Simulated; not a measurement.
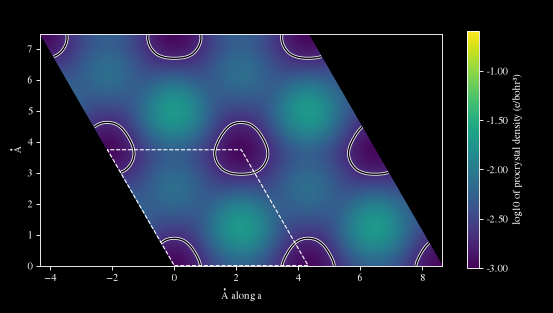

Procrystal electron density of BiTeBr (P3m1), computed on the section z = 0.528 (parallel to a and b; the dashed line is one cell). It is the sum of the densities of spherically averaged neutral Hartree-Fock atoms, not a self-consistent density. The black line is the 0.002 e/bohr³ contour that bounds the voids. From Rb on the atoms have core potentials, so only their outer electrons count.

The cell is taken from the end point of a relaxation with DFT r2SCAN, scalar-relativistic, plane waves, PAW.

```
CELL_PARAMETERS angstrom
4.31781 0.00000 0.00000
-2.15890 3.73933 0.00000
0.00000 0.00000 6.86112
ATOMIC_POSITIONS crystal
Bi 0.00000 0.00000 0.00641
Te 0.33333 0.66667 0.25831
Br 0.66667 0.33333 0.73528
```

Question: What share of the cell is void by this measure?

Answer: The voids take about 1.8 % of the cell (2 Å³ of 110.8 Å³) and are bounded by about 8.7 Å² of surface per cell.

Question: What shape does the empty space take in three dimensions?

Answer: They are isolated pockets that do not connect across cells.

Question: How low does the density fall, and where?

Answer: To about 0.0011 e/bohr³ near 0.00, 0.00, 0.53 (fractional), 2.9 Å from the nearest nucleus.

Question: At what density do the voids first join through the crystal?

Answer: At about 0.0025 e/bohr³, as a two-dimensional network in layers parallel to (001).

A run of the r2SCAN cell relaxation behind this (3 atoms in its input) took 2.7 min on one thread of Intel Xeon at 2.5 GHz (Skylake/Cascade Lake), with a peak memory of 0.61 GiB. The command was `dft run input.yaml --threads 1 --pin off --max-ram 2560MiB --backend cpu --events-out ev --progress --plain --runs-dir out`. The host was shared, and the program was a development build.
